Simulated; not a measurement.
The structure in question:

```xyz
12
Lattice="8.9572 0.0000 0.0000 0.0000 4.5184 0.0000 0.0000 0.0000 10.8795" Properties=species:S:1:pos:R:3 pbc="T T T"
Pb    1.3359    3.3888    9.2026
Pb    7.6214    1.1296    1.6769
Pb    3.1428    1.1296    3.7629
Pb    5.8145    3.3888    7.1166
I     8.9445    1.1296    7.3563
I     4.4914    3.3888    1.9166
I     0.0128    3.3888    3.5232
I     4.4659    1.1296    8.9629
Br    3.0735    3.3888    5.9783
Br    5.8838    1.1296    4.9012
Br    7.5521    3.3888   10.3409
Br    1.4051    1.1296    0.5386
```

### Say what kind of structure these coordinates give.

The material is PbIBr. Space group Pnma (No. 62), lattice primitive orthorhombic. With Z = 4, the cell contains 4 Pb, 4 I, 4 Br. Every Pb atom has three Br and two I (2.97 to 3.16 Å to Br, 3.21 Å to I) as neighbours. Each I atom has two Pb in a bent arrangement at 3.21 Å around it. Br is coordinated by three Pb in a trigonal pyramidal arrangement at 2.97 to 3.16 Å. The bonds build PbIBr chains along [010].

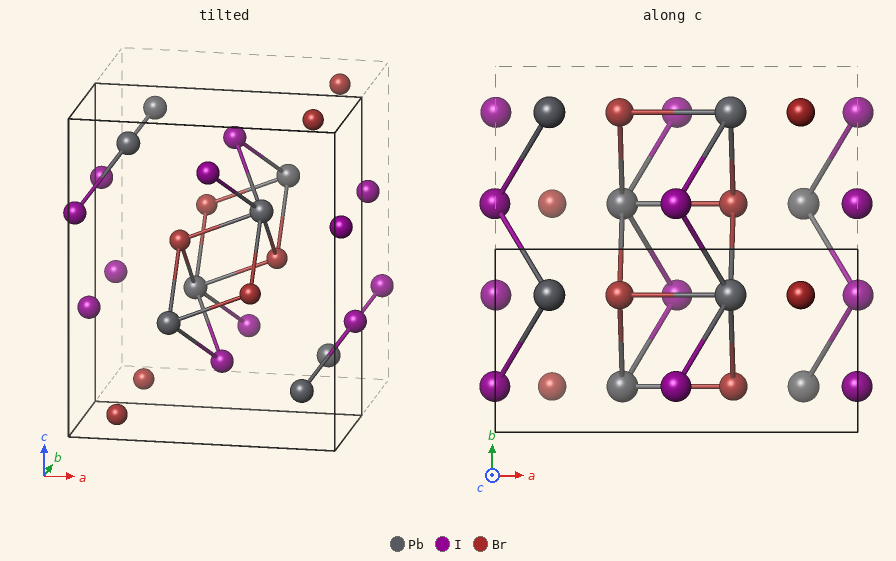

This ball-and-stick model is shown slightly off an axis and along the c axis. The conventional unit cell (solid box) is repeated to 1×2×1 cells. Colours: lead dark grey, iodine pink, bromine red.

The initial geometry was a structure listed in the Materials Project. Earlier steps of the study may have refined or changed the cell and positions. The program was used for an electronic-structure calculation on it.

Run time: a run of the calculation behind this (12 atoms in its input) took 47 s of wall time on one thread of Arm Neoverse V2. Command: `dft run input.yaml --threads 1 --pin off --max-ram 2560MiB --backend cpu --events-out ev --progress --plain --runs-dir out`. The host was shared with other jobs. The program was a development build.
